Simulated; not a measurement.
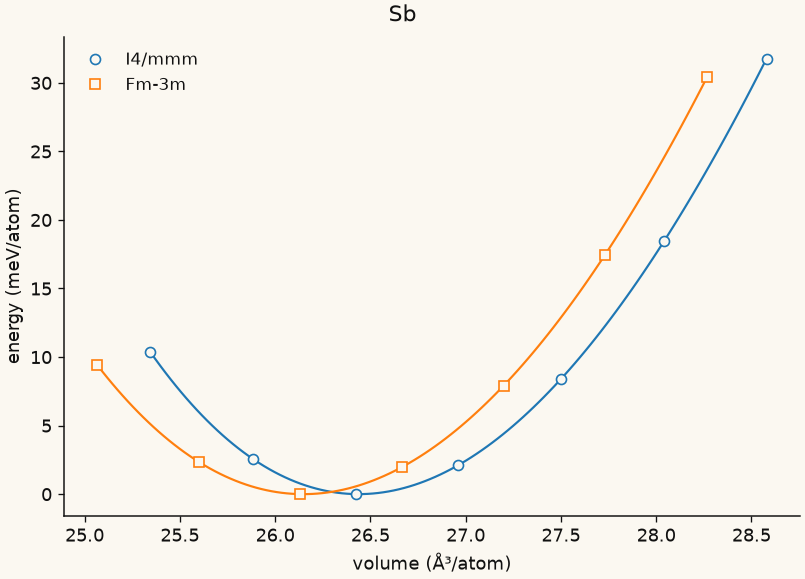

The plot gives the computed energy against volume, with one curve for each structure, for Sb. Each energy curve has its own zero, so the curves don't rank the structures.

Calculation: plane-wave DFT, no spin polarisation; energies at scaled volumes of the given cell, shape and fractions fixed, counted from the fit's minimum, third-order Birch-Murnaghan fit. Level: PBEsol.

| setting | value |
| --- | --- |
| occupations | Fermi–Dirac |
| smearing width | 0.05 eV |
| potentials | built-in PAW |
| wave cutoff | 420 eV |
| density cutoff | 1680 eV |

Settings that differ: I4/mmm: k mesh 12×12×12; Fm-3m: k mesh 10×10×10.

Q: Order the curves by fitted equilibrium volume, smallest first.

A: Fm-3m 26.148, I4/mmm 26.438 Å³/atom.

Q: Order the curves by fitted bulk modulus, smallest first.

A: Fm-3m 63.5, I4/mmm 67.9 GPa.

Note: shape and atomic fractions are frozen while scaling, which makes layered, chain and framework solids too stiff.

The computed values:

I4/mmm:
```csv
volume (Å³/atom),energy (meV/atom)
25.34,10.38
25.88,2.56
26.42,0.00
26.96,2.12
27.50,8.41
28.04,18.43
28.58,31.77
```

Fm-3m:
```csv
volume (Å³/atom),energy (meV/atom)
25.07,9.43
25.60,2.32
26.13,0.01
26.67,2.00
27.20,7.90
27.73,17.46
28.27,30.39
```

Run times: of two timed runs behind this (PBEsol equation of state), the shorter took 5.2 s of wall time and the longer 9.5 s, on 2 threads of AMD EPYC 7R43 (Zen 3) or Intel Xeon Platinum 8488C (Sapphire Rapids). The hosts were shared, and the program was a development build.
